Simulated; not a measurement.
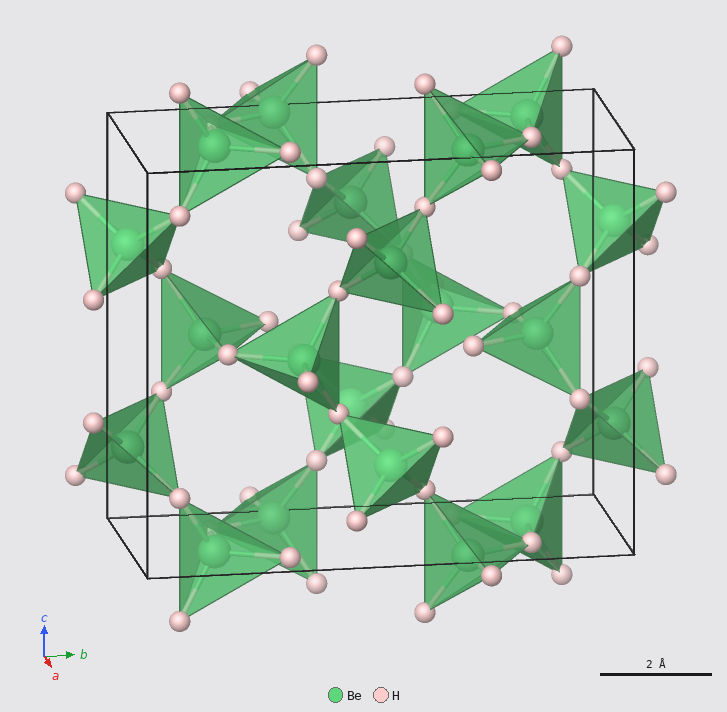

This polyhedral model is shown slightly off an axis. The wireframe shows the conventional unit cell. A few atoms beyond the faces are included.

The cell measures a = 4.10 Å, b = 8.96 Å, c = 7.64 Å, α = 90.00°, β = 90.00°, γ = 90.00°.

Sticks mark Be–H up to 1.75 Å (cut-off distances).

The composition is BeH$_{2}$.

> What kind of lattice is this?

Body-centred orthorhombic.

> Give the coordination environment of Be.

Four H in a distorted tetrahedral arrangement at about 1.4 Å.

> How is H coordinated?

Two Be in a bent arrangement at about 1.4 Å.

> What extended units do the bonds make?

The bonds build a three-dimensional framework.

It goes back to a structure listed in the Materials Project. Earlier steps of the study may have refined or changed the cell and positions. It went into a calculation with the program.

Run time: the PBE single point behind this (18 atoms in its input) took 8.5 s on one thread of Intel Xeon Platinum 8259CL (Skylake/Cascade Lake), with a peak memory of 0.52 GiB. The host was shared with other jobs. The program was a development build.
